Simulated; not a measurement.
# Mending a single-point calculation on TiO₂

System: TiO₂ (12 atoms in the cell, total charge +6).
Method of the first run: DFT, PBEsol, plane waves, PAW, no spin polarisation.

The structure derives from an entry of the Crystallography Open Database. Some settings of this run were made unusual or wrong on purpose. Text and figures count atoms from 1; the logs count them from 0 in places.

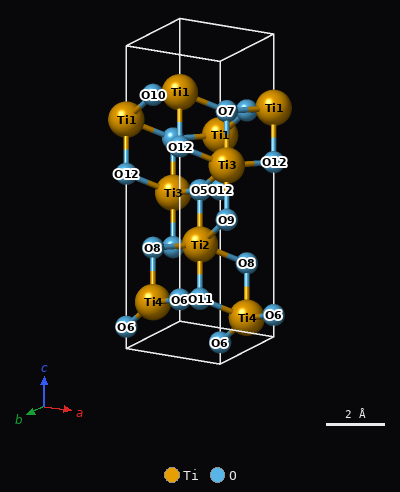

Figure 1. The structure (ball-and-stick view of the cell of the calculation, seen at an oblique angle; atoms are numbered from 1 in the order of the input).

## The input, the first run
```yaml
crystal:
  lattice:
    - [-3.7706690482, 0.0, 0.0]
    - [0.0, -3.7706690482, 0.0]
    - [0.0, 0.0, 11.0463353315]
  atoms:
    - { symbol: Ti, position: [0.0, 0.0, 0.7561823143] }
    - { symbol: Ti, position: [0.5, 0.5, 0.3240781347] }
    - { symbol: Ti, position: [0.5, 0.0, 0.5401302245] }
    - { symbol: Ti, position: [0.0, 0.5, 0.1080260449] }
    - { symbol: O, position: [0.5, 0.5, 0.5035047871] }
    - { symbol: O, position: [1.0, 1.0, 0.0714006075] }
    - { symbol: O, position: [0.5, 0.0, 0.7195568769] }
    - { symbol: O, position: [0.0, 0.5, 0.2874526973] }
    - { symbol: O, position: [0.5, 0.0, 0.360703572] }
    - { symbol: O, position: [0.0, 0.5, 0.7928077516] }
    - { symbol: O, position: [0.5, 0.5, 0.1446514822] }
    - { symbol: O, position: [1.0, 1.0, 0.5767556618] }
basis:
  ecutwfc: 420
kpoints:
  mp_grid: { grid: [7, 7, 3] }
hamiltonian:
  xc: pbesol
scf:
  occupations: { method: gaussian, width: 0.05 }
  max_iter: 60
output:
  forces: true
  eigenvalues: true
  stress: true
total_charge: 6
```

Launched with:
```bash
dft run input.yaml --threads 2 --pin off --max-ram 5120MiB --backend cpu --events-out ev --progress --plain --runs-dir out
```

Hardware: 2 threads of Intel Xeon @ 2.50GHz (Skylake/Cascade Lake), 32 GiB of memory available, shared host.

## Output, shortened to warnings, some set-up lines, iterations and results (the first run)
```
Basis set: ecut = 420 eV, 3045 PW (Γ), exchange–correlation on 54×54×150 points (8 copies of the dense FFT grid, shifted against one another)
Symmetry: 8 space group operations
k-points: 32 of 147
Initial density: superposition of atomic densities (neutral atoms scaled as one to the charged cell's electrons: chi_scale 0, normalization atom), corrected by the library's trained network
[...]
SCF iter   1: F=—  HF=-14502.205474 eV  |F-HF|=—  |Δ(HF+E_count)|=         —  Δρ=5.79e-1  dr2=2.01e3  ethr=1.77e-3  ⟨swp⟩=7.9  Hψ=8511  notcnv=0  defer=22
SCF iter   2: F=—  HF=-15657.322194 eV  |F-HF|=—  |Δ(HF+E_count)|=    1.16e3  Δρ=1.20e0  dr2=1.30e4  ethr=1.77e-3  ⟨swp⟩=24.0  Hψ=34260  notcnv=0  defer=222  recentre
SCF iter   3: F=—  HF=-14446.435522 eV  |F-HF|=—  |Δ(HF+E_count)|=    1.21e3  Δρ=2.45e-1  dr2=1.53e2  ethr=1.77e-3  ⟨swp⟩=18.4  Hψ=24314  notcnv=0  defer=94
SCF iter   4: F=—  HF=-14436.593947 eV  |F-HF|=—  |Δ(HF+E_count)|=    9.84e0  Δρ=1.66e-1  dr2=6.10e1  ethr=1.77e-3  ⟨swp⟩=4.7  Hψ=5284  notcnv=0  defer=100
SCF iter   5: F=—  HF=-14430.010145 eV  |F-HF|=—  |Δ(HF+E_count)|=    6.58e0  Δρ=1.22e-1  dr2=3.16e1  ethr=1.77e-3  ⟨swp⟩=4.3  Hψ=4299  notcnv=0  defer=100
[... 9 lines ...]
SCF iter  15: F=—  HF=-14424.120821 eV  |F-HF|=—  |Δ(HF+E_count)|=   1.31e-4  Δρ=4.86e-5  dr2=4.24e-6  ethr=3.18e-8  ⟨swp⟩=2.5  Hψ=2526  notcnv=0  defer=113
SCF iter  16: F=—  HF=-14424.120821 eV  |F-HF|=—  |Δ(HF+E_count)|=   1.81e-7  Δρ=2.32e-5  dr2=9.50e-7  ethr=4.71e-9  ⟨swp⟩=2.1  Hψ=1910  notcnv=0  defer=111
SCF iter  17: F=—  HF=-14424.120821 eV  |F-HF|=—  |Δ(HF+E_count)|=   3.03e-8  Δρ=9.01e-6  dr2=1.01e-7  ethr=1.06e-9  ⟨swp⟩=2.0  Hψ=1936  notcnv=0  defer=110
SCF iter  18: F=-14424.120821 eV  HF=-14424.120821 eV  |F-HF|=1.72e-8  |Δ(HF+E_count)|=   1.09e-8  Δρ=3.66e-6  dr2=2.43e-8  ethr=1.11e-10  ⟨swp⟩=23.3  Hψ=13545  notcnv=0
SCF 1 converged in 18 iterations: F = -14424.120821 eV  dr2 = 2.43e-8
SCF converged after 18 iterations
Free energy (F): -14424.120821 eV
Harris-Foulkes:  -14424.120821 eV  (|F-HF|=1.72e-8)
Internal energy: -14424.096874 eV  (E = F + TS)
E sigma→0 (E₀):  -14424.108847 eV
Entropy (-TS):   -0.023947 eV (-1.996 meV/atom)
Fermi energy:    3.336035 eV
--- Per-component energies (eV) ---
  E_band       = -1220.815362
  E_kinetic    = 2364.016246
  E_local      = -9309.078457  (includes V_loc(G=0)·N_el)
  E_nonlocal   = 382.857104
  E_hartree    = 3707.041747
  E_xc         = -908.384343
  E_vxc        = -1153.028319  (∫ρ·V_xc dr)
  E_paw        = -5274.045707  (= ΣΔE_a)
  E_vpaw       = -919.683643  (= ΣTr[D̂ρ^β])
  E_aug_tail   = 0.018790  (compensation charges beyond the density's cutoff)
  E_ewald      = -5387.362094
  E_core_change = 0.839841  (= ΣΔE_core)
  E_smearing   = -0.023947  (= −TS)
  E_closure    = -0.000000  (closes the sum)
  E_deformation_potential = 90.109855  (in the stress; not in F)
  Σ components = -14424.120821   (vs F -14424.120821, Δ=0.00e0)
--- Forces (eV/Å), atoms counted from 1 ---
  atom   1  Ti     0.00000000     0.00000000     1.33059277
  atom   2  Ti     0.00000000     0.00000000     0.33060157
  atom   3  Ti     0.00000000     0.00000000    -0.33060157
  atom   4  Ti     0.00000000     0.00000000    -1.33059277
  atom   5  O      0.00000000     0.00000000     0.75966207
  atom   6  O      0.00000000     0.00000000    -0.13754176
  atom   7  O      0.00000000     0.00000000     0.97827761
  atom   8  O      0.00000000     0.00000000    -0.32245732
  atom   9  O      0.00000000     0.00000000    -0.75966207
  atom  10  O      0.00000000     0.00000000     0.13754176
  atom  11  O      0.00000000     0.00000000    -0.97827761
  atom  12  O      0.00000000     0.00000000     0.32245732
  max |Σ_I F_I| component: 2.22e-16 eV/Å
--- Stress (GPa, compression-positive) ---
       18.626584       0.000000       0.000000
        0.000000      14.406437       0.000000
        0.000000       0.000000      21.194709
  P = ⅓ Tr σ = 18.0759 GPa (180.759 kbar)
```

### Diagnose this run and give a change of the input that cures it.

The input was spoiled on purpose: a charge that the system can't hold (`total_charge`). So large a charge makes the cell unphysical, and its energy depends on the uniform background. The run converged all the same; its numbers are those of the faulty input and shouldn't be used.

A run of the same system that converges differs from this input as follows (lines with − go, lines with + come):
```diff
-  max_iter: 60
-total_charge: 6
```

## Output, shortened to warnings, some set-up lines, iterations and results (the second run)
```
Basis set: ecut = 420 eV, 3045 PW (Γ), exchange–correlation on 54×54×150 points (8 copies of the dense FFT grid, shifted against one another)
Symmetry: 8 space group operations
k-points: 32 of 147
Initial density: superposition of atomic densities (neutral atoms: chi_scale 0, normalization atom), corrected by the library's trained network
[...]
SCF iter   1: F=—  HF=-14397.557873 eV  |F-HF|=—  |Δ(HF+E_count)|=         —  Δρ=1.54e-2  dr2=2.98e-1  ethr=1.77e-3  ⟨swp⟩=4.9  Hψ=7299  notcnv=0
SCF iter   2: F=—  HF=-14397.509718 eV  |F-HF|=—  |Δ(HF+E_count)|=   4.82e-2  Δρ=7.77e-3  dr2=9.19e-2  ethr=3.11e-4  ⟨swp⟩=2.0  Hψ=3438  notcnv=0  defer=178
SCF iter   3: F=—  HF=-14397.494752 eV  |F-HF|=—  |Δ(HF+E_count)|=   1.50e-2  Δρ=2.50e-3  dr2=7.63e-3  ethr=9.57e-5  ⟨swp⟩=2.0  Hψ=2710  notcnv=0  defer=82
SCF iter   4: F=—  HF=-14397.494054 eV  |F-HF|=—  |Δ(HF+E_count)|=   6.97e-4  Δρ=9.81e-4  dr2=1.49e-3  ethr=7.94e-6  ⟨swp⟩=2.0  Hψ=2758  notcnv=0  defer=82
SCF iter   5: F=—  HF=-14397.494037 eV  |F-HF|=—  |Δ(HF+E_count)|=   1.71e-5  Δρ=4.51e-4  dr2=2.67e-4  ethr=1.55e-6  ⟨swp⟩=2.0  Hψ=2501  notcnv=0  defer=82
SCF iter   6: F=—  HF=-14397.494124 eV  |F-HF|=—  |Δ(HF+E_count)|=   8.69e-5  Δρ=1.20e-4  dr2=2.96e-5  ethr=2.78e-7  ⟨swp⟩=2.0  Hψ=2420  notcnv=0  defer=82
SCF iter   7: F=—  HF=-14397.494041 eV  |F-HF|=—  |Δ(HF+E_count)|=   8.29e-5  Δρ=7.95e-5  dr2=9.88e-6  ethr=3.08e-8  ⟨swp⟩=2.0  Hψ=2618  notcnv=0  defer=82
SCF iter   8: F=—  HF=-14397.494043 eV  |F-HF|=—  |Δ(HF+E_count)|=   1.54e-6  Δρ=2.76e-5  dr2=1.13e-6  ethr=1.03e-8  ⟨swp⟩=2.0  Hψ=2662  notcnv=0  defer=82
SCF iter   9: F=—  HF=-14397.494043 eV  |F-HF|=—  |Δ(HF+E_count)|=   3.39e-7  Δρ=9.11e-6  dr2=1.64e-7  ethr=1.18e-9  ⟨swp⟩=2.0  Hψ=2597  notcnv=0  defer=82
SCF iter  10: F=-14397.494043 eV  HF=-14397.494043 eV  |F-HF|=3.23e-8  |Δ(HF+E_count)|=   2.05e-7  Δρ=4.47e-6  dr2=4.07e-8  ethr=1.04e-10  ⟨swp⟩=8.4  Hψ=6525  notcnv=0
SCF 1 converged in 10 iterations: F = -14397.494043 eV  dr2 = 4.07e-8
SCF converged after 10 iterations
Free energy (F): -14397.494043 eV
Harris-Foulkes:  -14397.494043 eV  (|F-HF|=3.23e-8)
Internal energy: -14397.494043 eV  (E = F + TS)
E sigma→0 (E₀):  -14397.494043 eV
Fermi energy:    6.662529 eV
--- Per-component energies (eV) ---
  E_band       = -1079.597176
  E_kinetic    = 2477.985039
  E_local      = -9472.103773  (includes V_loc(G=0)·N_el)
  E_nonlocal   = 401.865602
  E_hartree    = 3847.943530
  E_xc         = -969.545688
  E_vxc        = -1233.697224  (∫ρ·V_xc dr)
  E_paw        = -5297.136557  (= ΣΔE_a)
  E_vpaw       = -949.558553  (= ΣTr[D̂ρ^β])
  E_aug_tail   = 0.020058  (compensation charges beyond the density's cutoff)
  E_ewald      = -5387.362094
  E_core_change = 0.839841  (= ΣΔE_core)
  E_smearing   = -0.000000  (= −TS)
  E_closure    = 0.000000  (closes the sum)
  Σ components = -14397.494043   (vs F -14397.494043, Δ=0.00e0)
--- Forces (eV/Å), atoms counted from 1 ---
  atom   1  Ti     0.00000000     0.00000000    -1.07936633
  atom   2  Ti     0.00000000     0.00000000    -0.17552919
  atom   3  Ti     0.00000000     0.00000000     0.17552919
  atom   4  Ti     0.00000000     0.00000000     1.07936633
  atom   5  O      0.00000000     0.00000000    -0.13265151
  atom   6  O      0.00000000     0.00000000    -0.64511720
  atom   7  O      0.00000000     0.00000000     0.09014631
  atom   8  O      0.00000000     0.00000000    -0.61915540
  atom   9  O      0.00000000     0.00000000     0.13265151
  atom  10  O      0.00000000     0.00000000     0.64511720
  atom  11  O      0.00000000     0.00000000    -0.09014631
  atom  12  O      0.00000000     0.00000000     0.61915540
  max |Σ_I F_I| component: 1.11e-16 eV/Å
--- Stress (GPa, compression-positive) ---
        0.537977       0.000000       0.000000
        0.000000     -14.639885       0.000000
        0.000000       0.000000      -4.893901
  P = ⅓ Tr σ = -6.3319 GPa (-63.319 kbar)
```

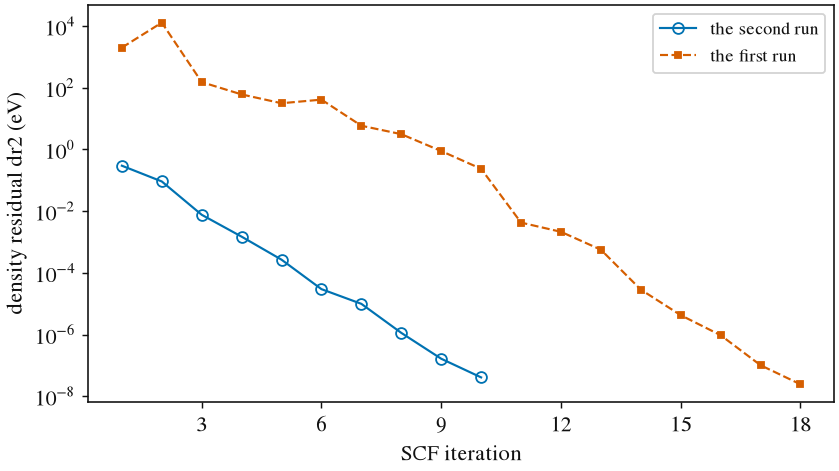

Figure 2. Convergence of the two runs: density residual dr2 against the SCF iteration. The second run takes 10 iterations in all, and the first run takes 18.

## The two runs side by side

```tsv
quantity	the first run	the second run
outcome	converged	converged
free energy per atom (eV)	−1202.0101	−1199.7912
energy per atom, smearing taken to zero (eV)	−1202.0091	−1199.7912
gap on the mesh (eV)	0.00	1.67
pressure (GPa)	18.08	−6.33
largest force (eV/Å)	1.331	1.079
SCF iterations	18	10
irreducible k-points	32	32
plane waves at Γ	3045	3045
wall time (shared host)	28 s	9.8 s
```

The total energies belong to different systems, so their difference says nothing on which is more stable or more accurate. A gap of 1.67 eV opens on the mesh, where the first run has none. The pressure goes from 18.08 to −6.33 GPa. The largest force goes from 1.331 to 1.079 eV/Å. A charged cell is computed with a uniform neutralising background, so its energy and pressure depend on the cell and aren't those of a real crystal. The SCF takes 10 iterations against 18. On the same kind of shared host the second run took about 0.35 times as long.
